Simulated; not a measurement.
## Cu: single-point calculation

The run: single-point calculation of Cu (slab, 5 atoms in the cell). Method and program: DFT, PBEsol, plane waves, PAW, no spin polarisation.

The structure derives from an entry of the Crystallography Open Database. Figures and captions count atoms from 1; the log counts them from 0 in places.

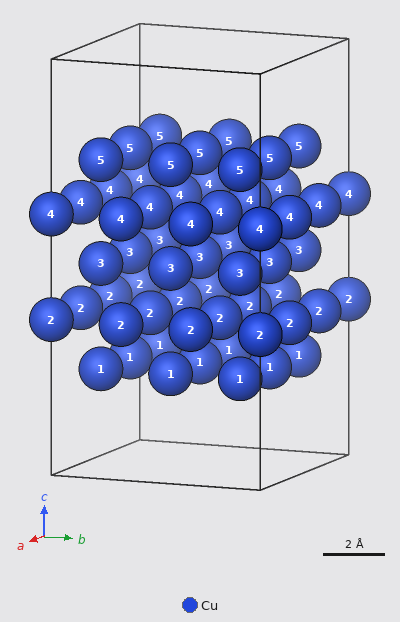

**Figure 1.** The structure as given in the input (spheres-only view of the 3 × 3 repeat of the cell, with the vacuum cut short, seen slightly off an axis; atoms are numbered from 1 in the order of the input). An atom can appear more than once, as a periodic image.

**Summary**

| quantity | value |
| --- | --- |
| outcome | converged |
| electrons treated | 95 |
| free energy | −32942.4483 eV |
| Fermi energy | 3.644 eV |
| gap on the k-point mesh | none (metallic) |
| largest force (length of the vector) | 0.296 eV/Å |
| hardware | 2 threads of Intel Xeon (Granite Rapids), 32 GiB of memory available, shared host |
| wall time | 3.7 s (CPU time 7 s) |
| peak memory | 0.43 GiB |

**Remarks**

Settings noted for this run: scf.occupations.width removed; scf.occupations.method set to tetrahedron (from gaussian); kpoints.mp_grid.grid set to [7, 7, 1] (from [11, 11, 1]); scf.n_extra_bands set to 8. These settings are looser than, or depart from, a standard set-up, so the numbers are not reference values for this system. The program warns: forces and stress from tetrahedron occupations may miss the slope of the energy.

**The input**
```yaml
crystal:
  lattice:
    - [2.5196845176, 0.0, 0.0]
    - [0.0, 2.5196845176, 0.0]
    - [0.0, 0.0, 24.1267440352]
  atoms:
    - { symbol: Cu, position: [0.5, 0.5, 0.3523061374] }
    - { symbol: Cu, position: [0.0, 0.0, 0.4261530687] }
    - { symbol: Cu, position: [0.5, 0.5, 0.5000373665] }
    - { symbol: Cu, position: [0.0, 0.0, 0.574086837] }
    - { symbol: Cu, position: [0.5, 0.5, 0.6455478535] }
basis:
  ecutwfc: 420
kpoints:
  mp_grid: { grid: [7, 7, 1] }
hamiltonian:
  xc: pbesol
scf:
  occupations: { method: tetrahedron }
  n_extra_bands: 8
output:
  forces: true
  eigenvalues: true
efield:
  axis: 3
  dipole_correction: true
  ramp_width: 0.04
```

Run as:
```bash
dft run input.yaml --threads 2 --pin off --max-ram 5120MiB --backend cpu --events-out ev --progress --plain --runs-dir out
```

**Log**
```
Warning: output.forces, output.stress, relax.cell or npt_langevin: where a Kohn–Sham band that disperses or a degenerate level is filled in part under the method tetrahedron, the forces or the stress that this run publishes need not agree with its energy (scf.occupations.method in the input reference, under Limitations); prefer a smearing scheme for the forces or the stress
scf.n_extra_bands = 8 over 48 filled bands (N_el = 95.0): the run solves 56 bands
Engine: dft, x86_64-unknown-linux-gnu
Pseudopotentials: kind: paw
Pseudopotential: Cu, paw, valence charge 19, recommended cutoff 420 eV (normal), Cu.paw
Functional definition: PBEsol
  exchange = pbesol_x
  correlation = pbesol_c
Crystal: 5 atoms, lattice volume = 153.176 Å³
Basis set: ecut = 420 eV, 2985 PW (Γ), exchange–correlation on 36×36×324 points (8 copies of the dense FFT grid, shifted against one another)
Bands: 56, of which v1, the nominal top of the filled ones, is band 48 counted from 1 (47 counted from 0)
Symmetry: 8 space group operations
Space group: P4mm (ITA 99), of the structure as read, at distance tolerance 5.4e-5 Å
k-points: 10 of 49
Non-local potential: Cu, projectors of the file, l = 0: 3, l = 1: 2, l = 2: 3, l = 3: 1
PAW form: soft (Blöchl's): semilocal exchange-correlation on the pseudo side does not see the compensation charge
PAW frozen core: Cu, regenerated for the run's functional, and the local potential with it (the file was generated under x = pbe(κ = 0.804, μ = 0.2195149727645171), c = pbe(β = 0.06672455060314922))
PAW one-centre angular grid: Cu, 590 points (default); XC on 64 Gauss nodes
Initial density: superposition of atomic densities (neutral atoms: chi_scale 0, normalization atom), corrected by the library's trained network
Initial wavefunctions: pseudopotential atomic-orbital guess
Functional: x = pbesol(κ = 0.804, μ = 0.12345679012345678), c = pbesol(β = 0.046)
SCF iter   1: F=—  HF=-32942.472704 eV  |F-HF|=—  |Δ(HF+E_count)|=         —  Δρ=1.18e-2  dr2=1.31e-1  ethr=1.77e-3  p=0.002 e·Å  D=1.78e-3 V/Å  ΔV_dip=-0.04 eV  dr2_dipole=2.26e-5  V_vac-E_F(+/−)=4.48/4.52 eV  ⟨swp⟩=8.2  Hψ=2338  notcnv=0
efield: sawtooth ramp at fractional position 0.9789 (placed from the atoms, in the widest stretch of the axis that holds none; the zero of the levels goes with the place), width 0.0400; the density the first Hamiltonian is built on has a dipole p = 0.002 e·Å; the dipole correction subtracts the counter field D = 1.78e-3 V/Å, which shifts the + side's vacuum level by -0.04 eV against the − side's; the planar-averaged density in the ramp window peaks in size at 4.7e-5 e/Å³
preconditioner: auto → none  [metal: no gap  n_scr=30 (ndim 8)  ℏωp=22.3 eV  f_vac=0.586  sad-step TF]
SCF iter   2: F=—  HF=-32942.464270 eV  |F-HF|=—  |Δ(HF+E_count)|=   8.43e-3  Δρ=7.31e-3  dr2=4.20e-2  ethr=1.37e-4  p=0.002 e·Å  D=1.78e-3 V/Å  ΔV_dip=-0.04 eV  dr2_dipole=2.84e-6  V_vac-E_F(+/−)=4.62/4.66 eV  ⟨swp⟩=2.8  Hψ=1184  notcnv=0  defer=23  κ⁻¹=1.0e0(r=1)
SCF iter   3: F=—  HF=-32942.452341 eV  |F-HF|=—  |Δ(HF+E_count)|=   1.19e-2  Δρ=3.84e-3  dr2=5.36e-2  ethr=4.42e-5  p=0.002 e·Å  D=2.24e-3 V/Å  ΔV_dip=-0.05 eV  dr2_dipole=2.60e-3  V_vac-E_F(+/−)=4.59/4.65 eV  ⟨swp⟩=3.1  Hψ=1241  notcnv=0  defer=23  κ⁻¹=1.7e-1(r=2)
SCF iter   4: F=—  HF=-32942.450274 eV  |F-HF|=—  |Δ(HF+E_count)|=   2.07e-3  Δρ=2.56e-3  dr2=3.24e-2  ethr=4.42e-5  p=-0.004 e·Å  D=-4.24e-3 V/Å  ΔV_dip=0.10 eV  dr2_dipole=1.42e-2  V_vac-E_F(+/−)=4.59/4.49 eV  ⟨swp⟩=2.1  Hψ=695  notcnv=0  defer=24  κ⁻¹=3.8e-2(r=3)
SCF iter   5: F=—  HF=-32942.449364 eV  |F-HF|=—  |Δ(HF+E_count)|=   9.10e-4  Δρ=2.25e-3  dr2=1.01e-2  ethr=3.41e-5  p=0.002 e·Å  D=2.35e-3 V/Å  ΔV_dip=-0.06 eV  dr2_dipole=1.77e-3  V_vac-E_F(+/−)=4.50/4.56 eV  ⟨swp⟩=1.9  Hψ=631  notcnv=0  defer=24  κ⁻¹=1.6e-3(r=4)
SCF iter   6: F=—  HF=-32942.448595 eV  |F-HF|=—  |Δ(HF+E_count)|=   7.68e-4  Δρ=1.29e-3  dr2=1.64e-3  ethr=1.06e-5  p=0.001 e·Å  D=1.06e-3 V/Å  ΔV_dip=-0.03 eV  dr2_dipole=2.37e-6  V_vac-E_F(+/−)=4.52/4.55 eV  ⟨swp⟩=2.7  Hψ=742  notcnv=0  defer=27  κ⁻¹=6.8e-4(r=5)
SCF iter   7: F=—  HF=-32942.448342 eV  |F-HF|=—  |Δ(HF+E_count)|=   2.53e-4  Δρ=3.20e-4  dr2=1.32e-4  ethr=1.72e-6  p=0.001 e·Å  D=8.30e-4 V/Å  ΔV_dip=-0.02 eV  dr2_dipole=3.88e-8  V_vac-E_F(+/−)=4.52/4.54 eV  ⟨swp⟩=3.4  Hψ=882  notcnv=0  defer=27  κ⁻¹=4.9e-4(r=6)
SCF iter   8: F=—  HF=-32942.448233 eV  |F-HF|=—  |Δ(HF+E_count)|=   1.10e-4  Δρ=2.28e-4  dr2=5.87e-5  ethr=1.39e-7  p=0.001 e·Å  D=8.25e-4 V/Å  ΔV_dip=-0.02 eV  dr2_dipole=3.93e-7  V_vac-E_F(+/−)=4.53/4.55 eV  ⟨swp⟩=4.0  Hψ=953  notcnv=0  defer=27  κ⁻¹=4.9e-5(r=7)
SCF iter   9: F=—  HF=-32942.448236 eV  |F-HF|=—  |Δ(HF+E_count)|=   3.86e-6  Δρ=2.56e-4  dr2=7.88e-5  ethr=6.18e-8  p=0.000 e·Å  D=5.72e-4 V/Å  ΔV_dip=-0.01 eV  dr2_dipole=3.25e-7  V_vac-E_F(+/−)=4.54/4.55 eV  ⟨swp⟩=3.9  Hψ=904  notcnv=0  defer=27  κ⁻¹=2.8e-5(r=8)
SCF iter  10: F=—  HF=-32942.448247 eV  |F-HF|=—  |Δ(HF+E_count)|=   1.08e-5  Δρ=1.97e-4  dr2=3.70e-5  ethr=6.18e-8  p=0.001 e·Å  D=6.67e-4 V/Å  ΔV_dip=-0.02 eV  dr2_dipole=3.40e-9  V_vac-E_F(+/−)=4.53/4.55 eV  ⟨swp⟩=3.6  Hψ=773  notcnv=0  defer=27  κ⁻¹=4.1e-6(r=8)
SCF iter  11: F=—  HF=-32942.448259 eV  |F-HF|=—  |Δ(HF+E_count)|=   1.19e-5  Δρ=1.58e-4  dr2=2.38e-5  ethr=3.90e-8  p=0.001 e·Å  D=6.84e-4 V/Å  ΔV_dip=-0.02 eV  dr2_dipole=1.93e-8  V_vac-E_F(+/−)=4.53/4.55 eV  ⟨swp⟩=2.8  Hψ=596  notcnv=0  defer=27  κ⁻¹=2.3e-6(r=8)
SCF iter  12: F=—  HF=-32942.448274 eV  |F-HF|=—  |Δ(HF+E_count)|=   1.53e-5  Δρ=1.51e-5  dr2=2.25e-7  ethr=2.50e-8  p=0.001 e·Å  D=6.80e-4 V/Å  ΔV_dip=-0.02 eV  dr2_dipole=1.60e-10  V_vac-E_F(+/−)=4.53/4.55 eV  ⟨swp⟩=3.4  Hψ=876  notcnv=0  defer=27  κ⁻¹=2.7e-6(r=8)
SCF iter  13: F=—  HF=-32942.448278 eV  |F-HF|=—  |Δ(HF+E_count)|=   3.54e-6  Δρ=2.38e-5  dr2=5.35e-7  ethr=1.05e-10  p=0.001 e·Å  D=6.51e-4 V/Å  ΔV_dip=-0.02 eV  dr2_dipole=4.62e-9  V_vac-E_F(+/−)=4.53/4.55 eV  ⟨swp⟩=10.4  Hψ=2660  notcnv=0  κ⁻¹=1.7e-5(r=8)
SCF iter  14: F=—  HF=-32942.448279 eV  |F-HF|=—  |Δ(HF+E_count)|=   5.59e-7  Δρ=6.86e-6  dr2=1.13e-7  ethr=2.37e-10  p=0.001 e·Å  D=6.83e-4 V/Å  ΔV_dip=-0.02 eV  dr2_dipole=5.07e-8  V_vac-E_F(+/−)=4.53/4.55 eV  ⟨swp⟩=4.7  Hψ=1213  notcnv=0  defer=27  κ⁻¹=5.0e-5(r=8)
SCF iter  15: F=—  HF=-32942.448279 eV  |F-HF|=—  |Δ(HF+E_count)|=   2.23e-8  Δρ=9.38e-6  dr2=1.24e-6  ethr=1.05e-10  p=0.001 e·Å  D=6.40e-4 V/Å  ΔV_dip=-0.02 eV  dr2_dipole=6.10e-7  V_vac-E_F(+/−)=4.53/4.55 eV  ⟨swp⟩=5.5  Hψ=1913  notcnv=0  κ⁻¹=6.9e-5(r=8)
SCF iter  16: F=—  HF=-32942.448281 eV  |F-HF|=—  |Δ(HF+E_count)|=   2.34e-6  Δρ=5.90e-6  dr2=1.32e-7  ethr=1.19e-10  p=0.001 e·Å  D=6.66e-4 V/Å  ΔV_dip=-0.02 eV  dr2_dipole=2.63e-14  V_vac-E_F(+/−)=4.53/4.55 eV  ⟨swp⟩=4.3  Hψ=835  notcnv=0  defer=23  κ⁻¹=1.2e-4(r=8)
SCF iter  17: F=-32942.448279 eV  HF=-32942.448279 eV  |F-HF|=4.80e-10  |Δ(HF+E_count)|=   1.85e-6  Δρ=1.79e-6  dr2=2.84e-9  ethr=1.05e-10  p=0.001 e·Å  D=6.70e-4 V/Å  ΔV_dip=-0.02 eV  dr2_dipole=2.46e-12  V_vac-E_F(+/−)=4.53/4.55 eV  ⟨swp⟩=4.0  Hψ=1703  notcnv=0
SCF 1 converged in 17 iterations: F = -32942.448279 eV  dr2 = 2.84e-9
  greatest PAW one-centre occupation: 1.000 electrons in one spin orbital (limit 2), on the Cu atom at site 0 (counted from 0), in its partial waves of l = 0
```

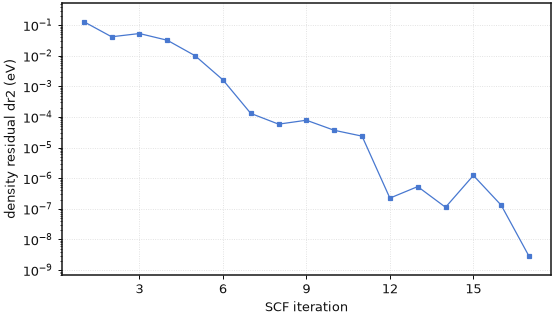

**Figure 2.** Convergence of the self-consistent field: density residual dr2 against the SCF iteration. The residual falls unevenly and jumps up by a factor of two or more 2 times on the way down.

```
SCF converged after 17 iterations
Stability not checked: this state was not tested for a lower state beside it, because cold or Methfessel-Paxton smearing, or corrected tetrahedra, fill the levels in a way that the test cannot read (fill_not_monotonic; see scf.lower_state_search)
Free energy (F): -32942.448279 eV
Harris-Foulkes:  -32942.448279 eV  (|F-HF|=4.80e-10)
Internal energy: -32942.448600 eV  (E = F + TS)
E sigma→0 (E₀):  -32942.448279 eV
Entropy (-TS):   0.000321 eV (0.064 meV/atom)
Fermi energy:    3.644060 eV
Dipole field:    D = 0.000672 V/Å  (p = 0.000569 e·Å, saw-weighted, corrected)
Work function:   Φ+ = 4.5319 eV   Φ− = 4.5481 eV
Levels:          The Fermi level and band energies are counted from a zero that moves with the ramp; work functions are not
--- Per-component energies (eV) ---
  E_band       = -3027.551943
  E_kinetic    = 1501.619947
  E_local      = -230554.607288  (includes V_loc(G=0)·N_el)
  E_nonlocal   = 1963.918377
  E_hartree    = 113446.605256
  E_xc         = -443.357176
  E_vxc        = -574.552742  (∫ρ·V_xc dr)
  E_paw        = -8137.086346  (= ΣΔE_a)
  E_vpaw       = -2257.148917  (= ΣTr[D̂ρ^β])
  E_aug_tail   = 0.001209  (compensation charges beyond the density's cutoff)
  E_efield     = 0.000000  (sawtooth field / dipole correction)
  E_vefield    = -0.001077  (∫n·V_field dr)
  E_ewald      = 89279.426409
  E_core_change = 1.031011  (= ΣΔE_core)
  E_smearing   = 0.000321  (= −TS)
  E_closure    = -0.000000  (closes the sum)
  Σ components = -32942.448279   (vs F -32942.448279, Δ=0.00e0)
--- Forces (eV/Å), atoms counted from 1 ---
  atom   1  Cu     0.00000000     0.00000000     0.29569716
  atom   2  Cu    -0.00000000     0.00000000    -0.26304248
  atom   3  Cu     0.00000000     0.00000000     0.00012566
  atom   4  Cu     0.00000000     0.00000000     0.01128955
  atom   5  Cu     0.00000000     0.00000000    -0.04407658
  max |Σ_I F_I| component: 6.68e-6 eV/Å
--- Band table (eV; the first three rows and the last of 10) ---
  k-point 0: bands = ["-108.7386", "-108.7130", "-108.6931", "-108.2472", "-108.1998", "-66.2982", "-66.2511", "-66.2262", "-66.2262", "-66.2017", "-66.1965", "-66.1965", "-66.1714", "-66.1714", "-65.7565", "-65.7565", "-65.7562", "-65.7094", "-65.7094", "-65.7085", "-5.7277", "-4.5231", "-2.7937", "-1.4914", "-1.3797", "-0.8843", "-0.5221", "-0.0168", "0.4185", "0.5472", "0.6233", "0.6233", "0.9945", "0.9945", "1.0618", "1.2753", "1.4447", "1.4655", "1.5244", "1.5244", "1.6392", "1.6753", "1.8699", "2.0277", "2.0277", "2.1940", "2.2021", "2.2021", "2.2285", "3.4926", "4.7828", "7.9673", "8.2778", "8.9473", "10.1887", "11.1175"]
  k-point 1: bands = ["-108.7372", "-108.7119", "-108.6924", "-108.2462", "-108.1987", "-66.2947", "-66.2571", "-66.2341", "-66.2242", "-66.2157", "-66.1954", "-66.1952", "-66.1833", "-66.1715", "-65.7690", "-65.7556", "-65.7551", "-65.7221", "-65.7085", "-65.7075", "-5.2287", "-4.0542", "-2.3924", "-1.1845", "-1.1170", "-0.7515", "-0.4103", "0.0474", "0.3677", "0.6535", "0.6691", "0.6773", "0.7135", "0.8484", "0.9342", "1.2748", "1.3333", "1.3950", "1.4149", "1.4421", "1.6542", "1.6854", "1.7361", "1.7592", "2.0620", "2.0988", "2.1479", "2.2308", "2.5110", "4.3043", "5.7611", "8.4426", "8.7855", "9.4093", "10.6828", "11.5235"]
  k-point 2: bands = ["-108.7343", "-108.7092", "-108.6906", "-108.2438", "-108.1963", "-66.2900", "-66.2782", "-66.2491", "-66.2371", "-66.2197", "-66.2061", "-66.1989", "-66.1920", "-66.1722", "-65.7972", "-65.7536", "-65.7528", "-65.7503", "-65.7064", "-65.7052", "-3.8349", "-2.8357", "-1.6121", "-0.7926", "-0.6227", "-0.4114", "0.0307", "0.2505", "0.4269", "0.5037", "0.5842", "0.7285", "0.7680", "0.8521", "0.8543", "1.0415", "1.0699", "1.1189", "1.1545", "1.5052", "1.6560", "1.7065", "1.7219", "1.9328", "2.0541", "2.0611", "2.1223", "2.1810", "3.6191", "5.8399", "7.7322", "8.8802", "9.8875", "10.1788", "10.3081", "10.8123"]
  k-point 9: bands = ["-108.7264", "-108.7017", "-108.6840", "-108.2364", "-108.1890", "-66.2901", "-66.2899", "-66.2645", "-66.2563", "-66.2557", "-66.2345", "-66.2250", "-66.2236", "-66.2129", "-65.8144", "-65.8144", "-65.7675", "-65.7674", "-65.7471", "-65.6989", "-1.3192", "-1.1743", "-0.8817", "-0.8079", "-0.8019", "-0.4362", "-0.4067", "-0.3620", "-0.1693", "0.2928", "0.3363", "1.1215", "1.1574", "1.5535", "1.6150", "1.8394", "1.8772", "1.9246", "1.9779", "1.9816", "2.0401", "2.0501", "2.0726", "2.4130", "2.4652", "4.4954", "6.0204", "6.3643", "7.9343", "8.0136", "10.0860", "10.2387", "11.3144", "11.9928", "12.3324", "12.7550"]
```
